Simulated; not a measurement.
A series of calculations on Nb

Part 1: Scan

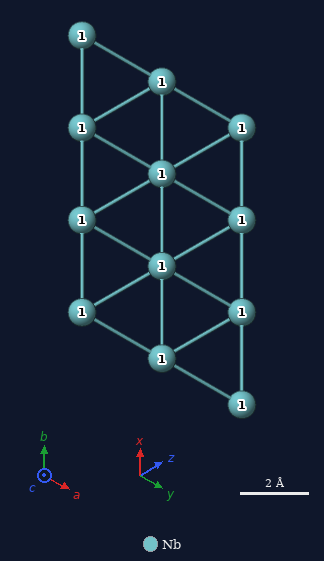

A crystal of Nb (Im-3m): the cell is strained along y alone, with the atoms kept at their fractional coordinates. x, y and z are the Cartesian axes of the input. The picture shows the reference cell. A ball-and-stick model of the cell of the calculation, repeated 2 × 3 × 2 with one cell outlined, seen along the c axis.

These are results of an electronic-structure code, DFT PBE, scalar-relativistic, plane waves, PAW, not measurements. Set-up: plane-wave cutoff 420 eV; k-point mesh 20 × 20 × 20; occupations gaussian; smearing width 0.15 eV; no spin polarisation. Energies (free energies at the smearing named) are counted from the cell as listed in its source, which wasn't relaxed.

```
Nb
1.0
    -1.66395    1.66395    1.66395
     1.66395   -1.66395    1.66395
     1.66395    1.66395   -1.66395
Nb
1
Cartesian
  0.0000 0.0000 0.0000
```

**Predict the energy profile (the strain: −0.0600, −0.0450, −0.0300, −0.0150, 0.0000, 0.0150, 0.0300, 0.0450, 0.0525, 0.0600).**

```csv
strain,E − E(ref) (meV/atom)
−0.0600,33.3
−0.0450,14.7
−0.0300,3.2
−0.0150,−1.6
0.0000,0.0
0.0150,7.5
0.0300,20.6
0.0450,38.6
0.0525,49.4
0.0600,61.2
```

Of the computed points the lowest is at the strain −0.015, −1.6 meV/atom. The unrelaxed reference is under a pressure of −2.7 GPa, which tilts the curve. The distortion takes the space group from Im-3m to I4/mmm. At the strain −0.06 the cell of the drawing goes a 2.882 → 2.826 Å, b 2.882 → 2.826 Å, c 2.882 → 2.826 Å, α 109.5° → 107.8°, β 109.5° → 112.8°, γ 109.5° → 107.8°.

As a plot:

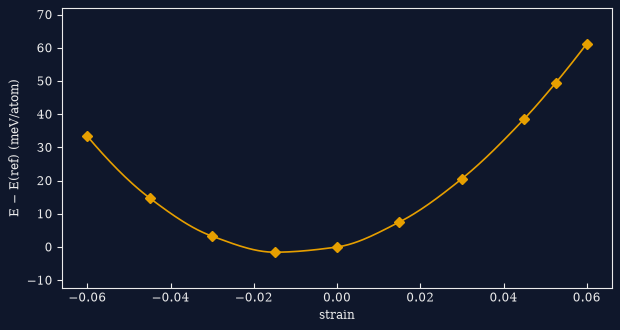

Part 2: Energy map

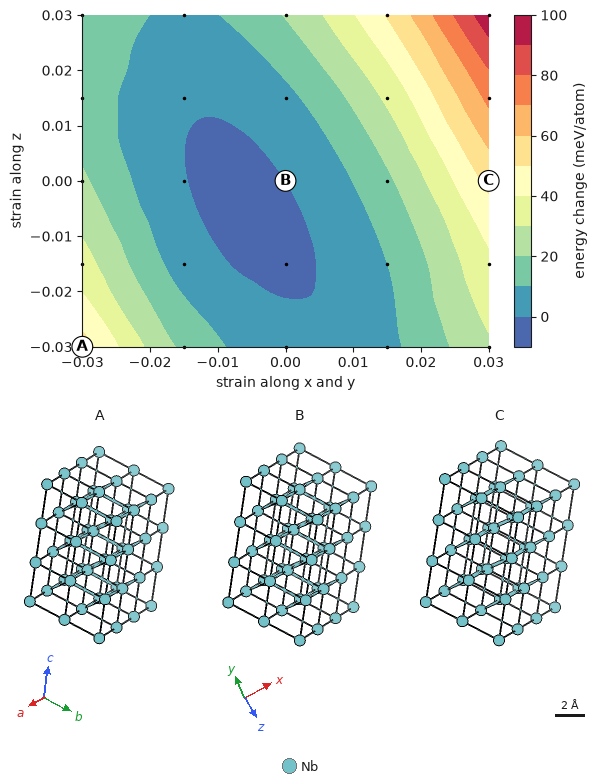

Crystalline Nb (Im-3m): the cell is strained equally along x and y and separately along z, with the atoms kept at their fractional coordinates. x, y and z are the Cartesian axes of the input. The map is interpolated between the computed points (dots). The lettered frames are marked on it. Style: ball-and-stick. Shown: the cell of the calculation, repeated 3 × 2 × 3 with one cell outlined, slightly off an axis.

Method: DFT PBE, scalar-relativistic, plane waves, PAW. (plane-wave cutoff 420 eV; k-point mesh 20 × 20 × 20; occupations gaussian; smearing width 0.15 eV; no spin polarisation). Energies (free energies at the smearing named) are counted from the cell as listed in its source, which wasn't relaxed.

### Describe the energy landscape.

In pairs of (strain along x and y; strain along z): the lowest computed point lies at (0.000, −0.015) (−1.6 meV/atom), the highest at (0.030, 0.030) (96.6 meV/atom). The valley is tilted: raising the in-plane strain is made harder by raising the strain along z. Over the ranges scanned the energy rises more along the first axis, the in-plane strain. The pressure runs from −14.6 GPa at (0.030, 0.030) to 14.7 GPa at (−0.030, −0.030). The frames lie at A (−0.030, −0.030): 54.0 meV/atom, B (0.000, 0.000): 0.0 meV/atom, C (0.030, 0.000): 52.6 meV/atom.

Part 3: Energy map

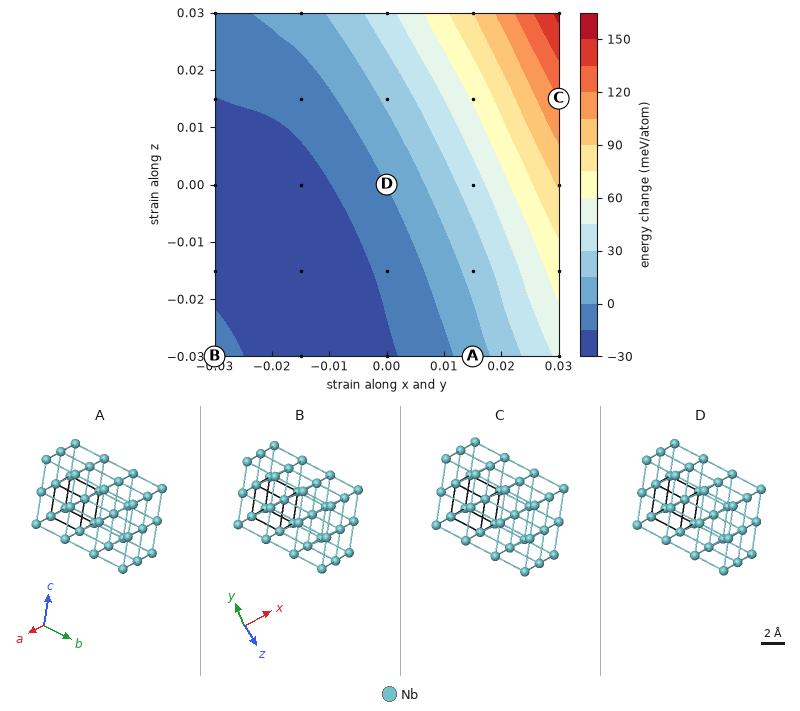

Energy scan for solid Nb (Im-3m), in which the cell is strained equally along x and y and separately along z, with the atoms kept at their fractional coordinates. x, y and z are the Cartesian axes of the input. The map is interpolated between the computed points (dots). The lettered frames are marked on it. Style: ball-and-stick. Shown: the cell of the calculation, repeated 2 × 3 × 2 with one cell outlined, slightly off an axis.

Method: DFT PBEsol, scalar-relativistic, plane waves, PAW. Settings: plane-wave cutoff 420 eV; k-point mesh 20 × 20 × 20; occupations gaussian; smearing width 0.15 eV; no spin polarisation. Energies (free energies at the smearing named) are counted from the cell as listed in its source, which wasn't relaxed.

What does the map show?

In pairs of (strain along x and y; strain along z): the lowest computed point lies at (−0.015, −0.015) (−25.1 meV/atom), the highest at (0.030, 0.030) (153.9 meV/atom). The valley is tilted: raising the in-plane strain is made harder by raising the strain along z. Over the ranges scanned the energy rises more along the first axis, the in-plane strain. The pressure runs from −19.5 GPa at (0.030, 0.030) to 7.9 GPa at (−0.030, −0.030). The frames lie at A (0.015, −0.030): 7.0 meV/atom, B (−0.030, −0.030): −9.1 meV/atom, C (0.030, 0.015): 120.3 meV/atom, D (0.000, 0.000): 0.0 meV/atom.

The computed points:

Rows: strain along x and y; columns: strain along z; values in meV/atom.

|  | −0.030 | −0.015 | 0.000 | 0.015 | 0.030 |
| --- | --- | --- | --- | --- | --- |
| −0.030 | −9.1 | −18.1 | −20.0 | −15.4 | −4.9 |
| −0.015 | −23.5 | −25.1 | −20.0 | −8.8 | 7.9 |
| 0.000 | −17.3 | −11.7 | 0.0 | 17.4 | 40.1 |
| 0.015 | 7.0 | 19.6 | 37.8 | 61.2 | 89.4 |
| 0.030 | 47.4 | 66.8 | 91.2 | 120.3 | 153.9 |

Wall time of the runs, where recorded: PBE single point (34 runs), 3.8 to 14 s each; PBEsol single point (24 runs), 3 to 13 s each. They ran on one thread of Arm Neoverse N1 or Arm Neoverse V1. Launch command: `dft run input.yaml --threads 1 --pin off --max-ram 2560MiB --backend cpu --events-out ev --progress --plain --runs-dir out`. This isn't a like-for-like benchmark. The hosts were shared, so the times are rough. The program was a development build.
